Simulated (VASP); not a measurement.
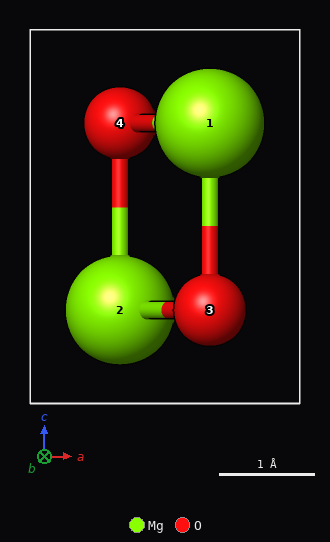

**Figure 1.** The structure (ball-and-stick view of the cell of the calculation, along the b axis; atoms are numbered from 1 in the order of the input). Near neighbours in the crystal (not all of them lie inside the picture): Mg has 5 O at 1.89 to 1.97 Å; O has 5 Mg at 1.89 to 1.97 Å.

# MgO: single-point calculation

The run: single-point calculation of MgO (P6₃/mmc, 4 atoms in the cell). Method and program: DFT, plane waves, PAW, settings varied from a PBE run (VASP 6.6.1).

The structure derives from a Materials Project entry. Some settings of this run were made unusual or wrong on purpose. The geometry comes from this level: r2SCAN (a point of a series of strains).

OSZICAR:
```
N       E                     dE             d eps       ncg     rms          rms(c)
DAV:   1     0.103502172139E+03    0.10350E+03   -0.86520E+03  1216   0.183E+03
DAV:   2    -0.221039062444E+02   -0.12561E+03   -0.12561E+03  2192   0.326E+02
DAV:   3    -0.270480880524E+02   -0.49442E+01   -0.49442E+01  1304   0.751E+01
DAV:   4    -0.270937724972E+02   -0.45684E-01   -0.45684E-01  1240   0.654E+00
DAV:   5    -0.270942011415E+02   -0.42864E-03   -0.42864E-03  1232   0.681E-01    0.118E+01
DAV:   6    -0.227830970021E+02    0.43111E+01   -0.24185E+01  1216   0.511E+01    0.339E+00
DAV:   7    -0.227299193157E+02    0.53178E-01   -0.20416E-01  1224   0.573E+00    0.198E+00
DAV:   8    -0.227132282901E+02    0.16691E-01   -0.41977E-02  1216   0.406E+00    0.177E-01
DAV:   9    -0.227151213661E+02   -0.18931E-02   -0.17082E-03  1280   0.632E-01    0.106E-01
DAV:  10    -0.227153616718E+02   -0.24031E-03   -0.34072E-04  1216   0.225E-01    0.100E-02
DAV:  11    -0.227153634160E+02   -0.17441E-05   -0.16137E-05  1296   0.433E-02    0.441E-03
DAV:  12    -0.227153645235E+02   -0.11076E-05   -0.50150E-06  1216   0.261E-02    0.118E-03
DAV:  13    -0.227153645075E+02    0.16078E-07   -0.22688E-07   608   0.545E-03
   1 F= -.22715365E+02 E0= -.22715365E+02  d E =-.103575E-10
```

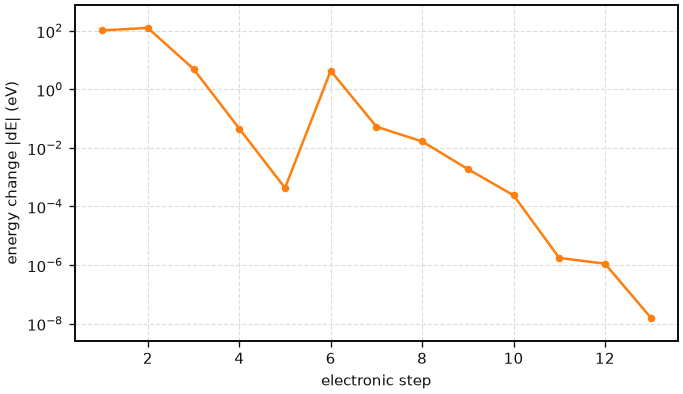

**Figure 2.** Convergence of the self-consistent field: energy change |dE| against the electronic step. It takes 13 electronic steps. The density is held fixed in the first few steps, and dE rises again when its update begins.

Parts of OUTCAR:
```
k-points           NKPTS =     76   k-points in BZ     NKDIM =     76   number of bands    NBANDS=      8

   NELECT =      16.0000    total number of electrons

   dimension x,y,z NGX =    24 NGY =   24 NGZ =   30
   dimension x,y,z NGXF=    48 NGYF=   48 NGZF=   60

  energy-cutoff  :      520.00
  volume of cell :       36.60
      direct lattice vectors                 reciprocal lattice vectors
     3.276776880 -0.000000000  0.000000000     0.305177934  0.176194563  0.000000000
    -1.638388440  2.837772021  0.000000000     0.000000000  0.352389125  0.000000000
     0.000000000  0.000000000  3.936290770     0.000000000  0.000000000  0.254046273

 k-points in reciprocal lattice and weights: KPOINTS created by Atomic Simulation Env
   0.00000000  0.00000000  0.00000000       0.001
   0.08333333  0.00000000  0.00000000       0.007
   0.16666667  0.00000000  0.00000000       0.007
   0.25000000  0.00000000  0.00000000       0.007
   0.33333333 -0.00000000  0.00000000       0.007
   0.41666667  0.00000000  0.00000000       0.007
   0.50000000  0.00000000  0.00000000       0.003
   0.08333333  0.08333333  0.00000000       0.007
   0.16666667  0.08333333  0.00000000       0.014
   0.25000000  0.08333333  0.00000000       0.014
   0.33333333  0.08333333  0.00000000       0.014
   0.41666667  0.08333333  0.00000000       0.014
   0.16666667  0.16666667  0.00000000       0.007
   0.25000000  0.16666667  0.00000000       0.014
   0.33333333  0.16666667  0.00000000       0.014
   0.41666667  0.16666667  0.00000000       0.007
   0.25000000  0.25000000  0.00000000       0.007
   0.33333333  0.25000000  0.00000000       0.014
   0.33333333  0.33333333  0.00000000       0.002
   0.00000000  0.00000000  0.16666667       0.002
   0.08333333  0.00000000  0.16666667       0.014
   0.16666667  0.00000000  0.16666667       0.014
   0.25000000  0.00000000  0.16666667       0.014
   0.33333333 -0.00000000  0.16666667       0.014
   0.41666667  0.00000000  0.16666667       0.014
   0.50000000  0.00000000  0.16666667       0.007
   0.08333333  0.08333333  0.16666667       0.014
   0.16666667  0.08333333  0.16666667       0.028
   0.25000000  0.08333333  0.16666667       0.028
   0.33333333  0.08333333  0.16666667       0.028
   0.41666667  0.08333333  0.16666667       0.028
   0.16666667  0.16666667  0.16666667       0.014
   0.25000000  0.16666667  0.16666667       0.028
   0.33333333  0.16666667  0.16666667       0.028
   0.41666667  0.16666667  0.16666667       0.014
   0.25000000  0.25000000  0.16666667       0.014
   0.33333333  0.25000000  0.16666667       0.028
   0.33333333  0.33333333  0.16666667       0.005
   0.00000000  0.00000000  0.33333333       0.002
   0.08333333  0.00000000  0.33333333       0.014
   0.16666667  0.00000000  0.33333333       0.014
   0.25000000  0.00000000  0.33333333       0.014
   0.33333333 -0.00000000  0.33333333       0.014
   0.41666667  0.00000000  0.33333333       0.014
   0.50000000  0.00000000  0.33333333       0.007
   0.08333333  0.08333333  0.33333333       0.014
   0.16666667  0.08333333  0.33333333       0.028
   0.25000000  0.08333333  0.33333333       0.028
   0.33333333  0.08333333  0.33333333       0.028
   0.41666667  0.08333333  0.33333333       0.028
   0.16666667  0.16666667  0.33333333       0.014
   0.25000000  0.16666667  0.33333333       0.028
   0.33333333  0.16666667  0.33333333       0.028
   0.41666667  0.16666667  0.33333333       0.014
   0.25000000  0.25000000  0.33333333       0.014
   0.33333333  0.25000000  0.33333333       0.028
   0.33333333  0.33333333  0.33333333       0.005
   0.00000000  0.00000000  0.50000000       0.001
   0.08333333  0.00000000  0.50000000       0.007
   0.16666667  0.00000000  0.50000000       0.007
   0.25000000  0.00000000  0.50000000       0.007
   0.33333333 -0.00000000  0.50000000       0.007
   0.41666667  0.00000000  0.50000000       0.007
   0.50000000  0.00000000  0.50000000       0.003
   0.08333333  0.08333333  0.50000000       0.007
   0.16666667  0.08333333  0.50000000       0.014
   0.25000000  0.08333333  0.50000000       0.014
   0.33333333  0.08333333  0.50000000       0.014
   0.41666667  0.08333333  0.50000000       0.014
   0.16666667  0.16666667  0.50000000       0.007
   0.25000000  0.16666667  0.50000000       0.014
   0.33333333  0.16666667  0.50000000       0.014
   0.41666667  0.16666667  0.50000000       0.007
   0.25000000  0.25000000  0.50000000       0.007
   0.33333333  0.25000000  0.50000000       0.014
   0.33333333  0.33333333  0.50000000       0.002

 E-fermi :   3.7321

 k-point     1 :       0.0000    0.0000    0.0000
  band No.  band energies     occupation
      1     -14.4977      2.00000
      2     -12.5737      2.00000
      3      -0.9945      2.00000
      4       1.2333      2.00000
      5       1.2333      2.00000
      6       2.2748      2.00000
      7       2.2748      2.00000
      8       3.3627      2.00000

 k-point     2 :       0.0833    0.0000    0.0000
  band No.  band energies     occupation
      1     -14.4496      2.00000
      2     -12.5794      2.00000
      3      -0.9315      2.00000
      4       1.1058      2.00000
      5       1.1659      2.00000
      6       2.0852      2.00000
      7       2.3252      2.00000
      8       3.2919      2.00000

 k-point     3 :       0.1667    0.0000    0.0000
  band No.  band energies     occupation
      1     -14.3118      2.00000
      2     -12.6010      2.00000
      3      -0.7465      2.00000
      4       0.7093      2.00000
      5       1.0086      2.00000
      6       1.7263      2.00000
      7       2.4358      2.00000
      8       3.0861      2.00000

 k-point     4 :       0.2500    0.0000    0.0000
  band No.  band energies     occupation
      1     -14.1031      2.00000
      2     -12.6488      2.00000
      3      -0.4533      2.00000
      4       0.1337      2.00000
      5       0.8315      2.00000
      6       1.4351      2.00000
      7       2.5492      2.00000
      8       2.7654      2.00000

 k-point     5 :       0.3333   -0.0000    0.0000
  band No.  band energies     occupation
      1     -13.8561      2.00000
      2     -12.7323      2.00000
      3      -0.4137      2.00000
      4      -0.0808      2.00000
      5       0.6804      2.00000
      6       1.2348      2.00000
      7       2.3666      2.00000
      8       2.6367      2.00000

 [... the levels of 70 k-points are left out ...]

 k-point    76 :       0.3333    0.3333    0.5000
  band No.  band energies     occupation
      1     -13.0492      2.00000
      2     -13.0492      2.00000
      3      -0.8867      2.00000
      4      -0.8867      2.00000
      5       0.2898      2.00000
      6       0.2898      2.00000
      7       2.8116      2.00000
      8       2.8116      2.00000

  Total        9.3441723      9.3441723     10.0576510     -0.0000000      0.0000000      0.0000000
  in kB      409.0156025    409.0156025    440.2461834     -0.0000000      0.0000000      0.0000000
  external PRESSURE =     419.4257961 kB  Pullay stress =       0.0000000 kB

 POSITION                                       TOTAL-FORCE (eV/Angst)
 -----------------------------------------------------------------------------------
      1.63839      0.94592      2.95222        -0.000000     -0.000000     -0.000000
      0.00000      1.89185      0.98407         0.000000      0.000000     -0.000000
      1.63839      0.94592      0.98407        -0.000000     -0.000000      0.000000
      0.00000      1.89185      2.95222        -0.000000     -0.000000      0.000000
 -----------------------------------------------------------------------------------
    total drift:                               -0.000000      0.000000     -0.000000

  FREE ENERGIE OF THE ION-ELECTRON SYSTEM (eV)
  ---------------------------------------------------
  free  energy   TOTEN  =       -22.7153645075 eV

  energy  without entropy=      -22.7153645074  energy(sigma->0) =      -22.71536451
```

This output came from the following input.

INCAR:
```
ENCUT = 520.000000
SIGMA = 0.020000
EDIFF = 1.00e-07
GGA = PE
PREC = Accurate
IBRION = -1
ISIF = 2
ISMEAR = -1
NSW = 0
LASPH = .TRUE.
LCHARG = .FALSE.
LWAVE = .FALSE.
LREAL = .FALSE.
NELM = 99
NBANDS = 8
```

KPOINTS:
```
KPOINTS created by Atomic Simulation Environment
0
Gamma
12 12 6
0 0 0
```

POSCAR:
```
Mg O
 1.0000000000000000
     3.2767768802576680   -0.0000000000288675    0.0000000000000000
    -1.6383884401038340    2.8377720208510944    0.0000000000000000
     0.0000000000000000    0.0000000000000000    3.9362907704999999
 Mg  O
   2   2
Cartesian
  1.6383884401371669  0.9459240069311199  2.9522180778750009
  0.0000000000166666  1.8918480138911069  0.9840726926250002
  1.6383884401371669  0.9459240069311199  0.9840726926250002
  0.0000000000166666  1.8918480138911069  2.9522180778750009
```

Command:
```bash
mpirun -np 1 vasp_std
```

What the run reported:

| quantity | value |
| --- | --- |
| outcome | converged |
| space group (tolerance 0.01 Å) | P6₃/mmc (194) |
| electrons treated | 16 |
| free energy | −22.7154 eV |
| Fermi energy | 3.732 eV |
| pressure | 41.94 GPa |
| largest force (length of the vector) | under 0.001 eV/Å |
| hardware | 1 CPU thread, shared host |
| wall time | 12 s |
| peak memory | 0.16 GiB |

Remarks:

Some settings of this run were drawn to be unusual or wrong (NELM = 99; NBANDS changed). It hardly changed the energy here: the run converged to that of the sound run within 1 meV per atom.

Hardware used for the timed run behind this: one MPI rank of Intel Xeon Platinum 8488C. The machine was shared with other jobs.
